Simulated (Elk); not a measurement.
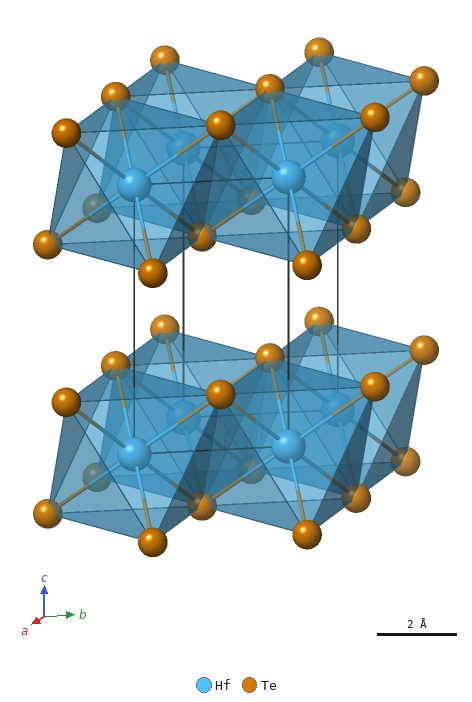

Fig. 1: The input geometry (polyhedral view of the cell of the calculation, seen slightly off an axis; polyhedra are completed across the faces of the cell).

**Run report: HfTe2, density-of-states calculation (part 1 of 2)**

The run: density-of-states calculation of HfTe2 (P-3m1, 3 atoms in the cell). Method and program: DFT, PBE, all-electron APW+lo, core hole, Dirac cores, scalar-relativistic bands, no spin polarisation (Elk 11.2.3 (patched build)).

The structure derives from a Materials Project entry. It belongs to a series of runs on one base structure; here: hole of 1 electron in 4f7/2 of atom 1 (Hf).

Input (elk.in)
```
tasks
  0
  10

xctype
  20

rgkmax
  7.0

gmaxvr
  12.0

lmaxapw
  8

lmaxo
  6

lmaxi
  3

nrmtscf
  1.5

nempty
  10

epspot
  1e-06

epsengy
  1e-05

maxscl
  120

lradstp
  4

swidth
  0.003

sppath
  './'

avec
  7.54454286782 0.00000000000 0.00000000000
  -3.77227143390 6.53376578347 0.00000000000
  0.00000000000 0.00000000000 13.28923953093

atoms
  2
  'Hf_h1.in'
  1
  0.000000000000 0.000000000000 0.000000000000   0.000 0.000 0.000
  'Te.in'
  2
  0.333333333000 0.666666667000 0.247300650000   0.000 0.000 0.000
  0.666666667000 0.333333333000 0.752699350000   0.000 0.000 0.000

ngridk
  7 7 4

wplot
  150 100 1
  -0.45 0.75
```

Species file Te.in
```
 'Te'                                       : spsymb
 'tellurium'                                : spname
  -52.0000                                  : spzn
   232600.5708                              : spmass
  0.277350E-06    2.4900    40.9670    600    : rminsp, rmt, rmaxsp, nrmt
  17                                        : nstsp
   1   0   1   2.00000  T                   : nsp, lsp, ksp, occsp, spcore
   2   0   1   2.00000  T
   2   1   1   2.00000  T
   2   1   2   4.00000  T
   3   0   1   2.00000  T
   3   1   1   2.00000  T
   3   1   2   4.00000  T
   3   2   2   4.00000  T
   3   2   3   6.00000  T
   4   0   1   2.00000  T
   4   1   1   2.00000  T
   4   1   2   4.00000  T
   4   2   2   4.00000  F
   4   2   3   6.00000  F
   5   0   1   2.00000  F
   5   1   1   2.00000  F
   5   1   2   2.00000  F
   1                                        : apword
    0.1500   0  F                           : apwe0, apwdm, apwve
   0                                        : nlx
   5                                        : nlorb
   0   2                                    : lorbl, lorbord
    0.1500   0  F                           : lorbe0, lorbdm, lorbve
    0.1500   1  F
   1   2                                    : lorbl, lorbord
    0.1500   0  F                           : lorbe0, lorbdm, lorbve
    0.1500   1  F
   2   2                                    : lorbl, lorbord
    0.1500   0  F                           : lorbe0, lorbdm, lorbve
    0.1500   1  F
   2   2                                    : lorbl, lorbord
    0.1500   0  F                           : lorbe0, lorbdm, lorbve
   -1.5022   0  T
   0   2                                    : lorbl, lorbord
    0.1500   0  F                           : lorbe0, lorbdm, lorbve
   -0.5594   0  T
```

Run as:
```bash
OMP_NUM_THREADS=1 elk
```

Standard output
```
┌─────────────────────────────────┐
│ Elk code version 11.2.3 started │
└─────────────────────────────────┘

Info(readinput): the functional depends on the density's gradient
 twice the muffin-tin radial points are taken where nrmtscf is not given

┌──────────────────┐
│ Current task : 0 │
└──────────────────┘

Warning(gndstate): the lowest level lies among the core levels :   -2.253712428     -0.5240133974
 is it the species file's wish, or a core state in the basis a second time?

Warning(gndstate): core states of species 1 leak from the muffin-tin :   0.8816699241E-02

Warning(gndstate): core states of species 2 leak from the muffin-tin :   0.7388105524E-03

┌───────────────────┐
│ Current task : 10 │
└───────────────────┘

Info(writedos):
 Total density of states written to TDOS.OUT

 Partial density of states written to PDOS_Sss_Aaaaa.OUT
 for all species and atoms

 Spin-quantisation axis :    0.000000000       0.000000000       1.000000000

 Eigenvalues of a random matrix symmetrised with the site
 symmetries in the Yₗₘ basis written to ELMIREP.OUT for all
 species and atoms. Degenerate eigenvalues correspond to
 irreducible representations of each site symmetry group

 Interstitial density of states written to IDOS.OUT

 Fermi energy is at zero in plots

 DOS units are states/Hartree/unit cell

┌──────────────────┐
│ Elk code stopped │
└──────────────────┘
```

INFO.OUT (set-up, first and last loops)
```
┌─────────────────────────┐
│ Elk code version 11.2.3 │
└─────────────────────────┘

All units are atomic (Hartree, Bohr, etc.)

┌─────────────────────────────────────────────────┐
│ Ground-state run starting from atomic densities │
└─────────────────────────────────────────────────┘

Lattice vectors :
   7.544542868       0.000000000       0.000000000
  -3.772271434       6.533765783       0.000000000
   0.000000000       0.000000000       13.28923953

Reciprocal lattice vectors :
  0.8328119301      0.4808241920      -0.000000000
   0.000000000      0.9616483840       0.000000000
   0.000000000      -0.000000000      0.4728024724

Unit cell volume      :    655.0834418
Brillouin zone volume :   0.3786543784

Muffin-tin inner radius fraction :   0.1000000000E-01

Nuclei treated as point charges

Species : 1 (Hf_h1)
 parameters loaded from : Hf_h1.in
 name : hafnium
 nuclear charge    :   -72.00000000
 electronic charge :    72.00000000
 atomic mass :    325367.3659
 muffin-tin radius :    2.680000000
 number of radial points in muffin-tin :   1049
 inner part over the whole radius :   0.9660849816E-02
 number on inner part of muffin-tin    :    757
 approximate nuclear radius :   0.1000320365E-03
 number of mesh points to nuclear radius :    407
 atomic positions (lattice), magnetic fields (Cartesian) :
  1 :   0.00000000  0.00000000  0.00000000    0.00000000  0.00000000  0.00000000

Species : 2 (Te)
 parameters loaded from : Te.in
 name : tellurium
 nuclear charge    :   -52.00000000
 electronic charge :    52.00000000
 atomic mass :    232600.5708
 muffin-tin radius :    2.490000000
 number of radial points in muffin-tin :    897
 inner part over the whole radius :   0.9883139829E-02
 number on inner part of muffin-tin    :    645
 approximate nuclear radius :   0.8944870508E-04
 number of mesh points to nuclear radius :    338
 atomic positions (lattice), magnetic fields (Cartesian) :
  1 :   0.33333333 -0.33333333  0.24730065    0.00000000  0.00000000  0.00000000
  2 :  -0.33333333  0.33333333 -0.24730065    0.00000000  0.00000000  0.00000000

Total number of atoms per unit cell :    3
Total muffin-tin volume :    209.9644913
 ratio of muffin-tin to unit cell volume :   0.3205156441

Spin treatment :
 spin-unpolarised

Number of Bravais lattice symmetries :   24
Number of crystal symmetries         :   12
Crystal has inversion symmetry
Real symmetric eigensolver will be used

k-point grid :      7     7     4
k-point offset :    0.000000000       0.000000000       0.000000000
k-point set is reduced with full crystal symmetry group
Total number of k-points :       28

Muffin-tin radius times maximum |G+k| :    7.000000000
 using average radius
Maximum |G+k| for APW functions       :    2.741514360
Maximum (1/2)|G+k|²                   :    3.757950494
Maximum |G| for potential and density :    12.00000000
Constant for pseudocharge density :    8
 order of it for each species :   15  15
 order of it for pair densities of each species (exact exchange by exxq0 0: 15) :   11   9
Radial integration step length :    4

G-vector grid sizes :     30    30    54
Number of G-vectors :    19125

Maximum angular momentum used for
 APW functions            :    8
 outer part of muffin-tin :    6
 inner part of muffin-tin :    3

Total nuclear charge    :   -176.0000000
Total core charge       :    131.0000000
Total valence charge    :    45.00000000
Total excess charge     :    0.000000000
Total electronic charge :    176.0000000

Effective Wigner radius, rₛ :   0.9613874496

Number of empty states         :     30
Total number of valence states :     53
Total number of core states    :    132

Third-order local-orbitals added for an l without core states : T
Total number of local-orbitals :     50

Exchange-correlation functional :     20     0     0
 Perdew-Burke-Ernzerhof, Phys. Rev. Lett. 77, 3865 (1996)
 gradient requirement :    1
 generalised gradient approximation (GGA)

Smearing type :    3
 Fermi-Dirac
Smearing width :   0.3000000000E-02
Effective electronic temperature (K) :    947.3250744

Mixing type :    3
 Broyden mixing, J. Phys. A: Math. Gen. 17, L317 (1984)

Kohn-Sham potential initialised from atomic data

┌──────────────────────────────┐
│ Self-consistent loop started │
└──────────────────────────────┘

┌─────────────────┐
│ Loop number : 1 │
└─────────────────┘

Energies :
 Fermi                       :     0.10704400063092
 sum of occupied eigenvalues :     -17536.250777868
 electron kinetic            :      31260.872420661
 core electron kinetic       :      30818.804668400
 Coulomb                     :     -59291.324148253
 Coulomb potential           :     -47929.550419370
 nuclear-nuclear             :     -2209.7786563899
 electron-nuclear            :     -66273.661893461
 Hartree                     :      9192.1164015973
 Madelung                    :     -35326.548938568
 xc potential                :     -867.57277915837
 exchange                    :     -651.56711165779
 correlation                 :     -9.9492475648055
 electron entropic           :    -0.21036182340951E-02
 total energy                :     -28691.970190433

Charges :
 core                        :    131.0000000
 valence                     :    45.00000000
 interstitial                :    6.945728420
 muffin-tins (core leakage)
  species : 1 (Hf_h1)
   atom 1                    :    69.66256035     (  0.1055150579E-01)
  species : 2 (Te)
   atom 1                    :    49.69585562     (  0.7527349882E-03)
   atom 2                    :    49.69585562     (  0.7527349882E-03)
 total in muffin-tins        :    169.0542716
 total calculated charge     :    175.9871684
 total charge                :    176.0000000
 error                       :   0.1283155656E-01

┌─────────────────┐
│ Loop number : 2 │
└─────────────────┘

Energies :
 Fermi                       :     0.10756479892815
 sum of occupied eigenvalues :     -17536.215021573
 electron kinetic            :      31260.620123652
 core electron kinetic       :      30818.568987028
 Coulomb                     :     -59291.439781618
 Coulomb potential           :     -47929.282198082
 nuclear-nuclear             :     -2209.7786563899
 electron-nuclear            :     -66274.164912068
 Hartree                     :      9192.5037868397
 Madelung                    :     -35326.798682577
 xc potential                :     -867.55294714297
 exchange                    :     -651.57395387900
 correlation                 :     -9.9493699726185
 electron entropic           :    -0.21067780767423E-02
 total energy                :     -28692.345088595

Charges :
 core                        :    131.0000000
 valence                     :    45.00000000
 interstitial                :    6.941592186
 muffin-tins (core leakage)
  species : 1 (Hf_h1)
   atom 1                    :    69.67341000     (  0.1050269668E-01)
  species : 2 (Te)
   atom 1                    :    49.69249891     (  0.7526392343E-03)
   atom 2                    :    49.69249891     (  0.7526392343E-03)
 total in muffin-tins        :    169.0584078
 total calculated charge     :    175.9872179
 total charge                :    176.0000000
 error                       :   0.1278208149E-01

RMS change in Kohn-Sham potential (target) :   0.1372082394     (  0.1000000000E-05)
Absolute change in total energy (target)   :   0.3748981623     (  0.1000000000E-04)

[... loops left out ...]

┌──────────────────┐
│ Loop number : 17 │
└──────────────────┘
```

The Elk run behind this (3 atoms in its input) needed 32 s of wall time on one thread of Intel Xeon Platinum 8488C (Sapphire Rapids). The host was shared with other jobs, which can slow a run.
